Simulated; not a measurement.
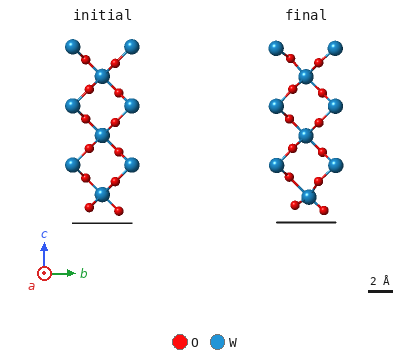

The structure of a slab of composition WO₂ (cut from the P4_2/mnm phase) before (left) and after (right) a relaxation, at one scale.

The picture is a ball-and-stick view of the 2 × 1 repeat of the cell, outlined in the plane, without the vacuum (origin shifted), seen along the a axis.

Case: (1 0 0) slab, atoms relaxed. The slab is the (1 0 0) face of WO2.

The calculation used DFT PBEsol, scalar-relativistic, plane waves, PAW. (plane-wave cutoff 420 eV; k-point mesh 13 × 7 × 1; occupations gaussian; smearing width 0.1 eV; no spin polarisation; dipole correction; atoms relaxed in a fixed cell; force threshold 0.02 eV/Å; at most 60 steps)

What changed between the two?

The atom that moves furthest relative to the layer's centre is a W atom (0.30 Å at 46° to the normal (−c side)). By element the largest moves are W 0.30 Å, O 0.24 Å. The lattice vectors keep their values. Some distances before and after: O–W 1.964 → 2.349 Å, O–W 1.964 → 1.692 Å, O–W 2.038 → 1.898 Å, O–W 1.964 → 1.839 Å. Bond angles that change, for instance: O–W–O 90.0° → 100.3°, W–O–W 81.9° → 89.4°, W–O–W 81.9° → 85.7°. After 7 accepted moves (8 points after the start) the energy has fallen by 2.610 eV per cell of the calculation. Largest force component: 9.6 eV/Å at the start, 0.011 eV/Å at the end. The line search rejected the trial step at point 7 of the run, counted from 0. The run may lie on a higher electronic state than the lowest, so the end point isn't shown to be the ground-state structure. The run took 12 min on 2 threads of Arm Neoverse V1, with other jobs on the host, peak memory 1.1 GiB.
